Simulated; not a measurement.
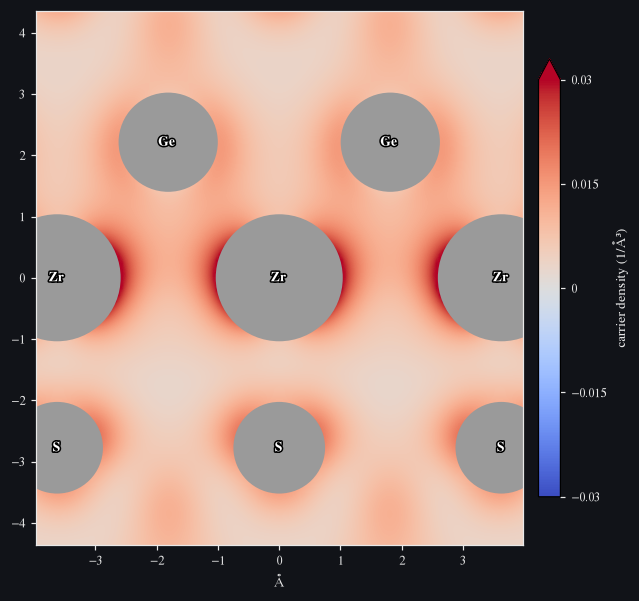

ZrGeS. Where the hole sits when 0.5 electron is taken from the 6-atom cell of the calculation (uniform compensating background, atoms fixed); the change of density for each carrier, counted positive where the carrier is: a map on the (100) plane of the conventional cell, with grey discs over the atomic cores. Cores are masked to 1.0 Å (Zr), 0.8 Å (Ge) and 0.7 Å (S).

Space group P4/nmm; the calculation finds a residual pressure of about 3 GPa at this fixed cell.

Theory: DFT PBE, scalar-relativistic, plane waves, PAW.

In a PAW calculation such maps are meaningful between the atoms, not at the nuclei.

Input file:

```
crystal:
  lattice:
    - [3.626, 0.0, 0.0]
    - [0.0, 3.626, 0.0]
    - [0.0, 0.0, 8.019]
  atoms:
    - { symbol: Zr, position: [0.0, 0.5, 0.276] }
    - { symbol: Zr, position: [0.5, 0.0, 0.724] }
    - { symbol: Ge, position: [0.0, 0.0, 0.0] }
    - { symbol: Ge, position: [0.5, 0.5, 0.0] }
    - { symbol: S, position: [0.0, 0.5, 0.622] }
    - { symbol: S, position: [0.5, 0.0, 0.378] }
total_charge: 0.5
basis:
  ecutwfc: 420
  fft_grid_basis: typed
kpoints:
  mp_grid: { grid: [8, 8, 4] }
hamiltonian:
  xc: pbe
  pseudopotentials: { kind: paw }
scf:
  occupations: { method: gaussian, width: 0.05 }
output:
  forces: true
  stress: true
  eigenvalues: true
  bader: true
  write_density: true
  volumetric_format: npy
```

Command:

```sh
dft run input.yaml --threads 2 --pin off --max-ram 4096MiB --backend cpu --events-out ev --progress --plain --runs-dir out
```

The picture shows the conventional cell (a = 3.63 Å, b = 3.63 Å, c = 8.02 Å, α = 90.00°, β = 90.00°, γ = 90.00°).

Question: Describe the change of density.

Answer: Summed over atomic cells sized by the Bader volumes, the hole divides as Ge about 35 %, S about 35 % and Zr about 35 %; these cells fill 25 % (Zr), 35 % (Ge) and 40 % (S) of the volume, so no element is strongly preferred. Over the whole cell, outside the cores, it is densest at the edge of the masked core of Zr. The counter-flow of charge adds up to under 0.1 e for each carrier. These are shares of the net change, screening included; the states that take the carrier can be more concentrated. This is very heavy doping, far beyond the dilute limit.

Run times: 42 s (hole) and 41 s (base cell), on 2 threads of Arm Neoverse N1, with other jobs on the host.
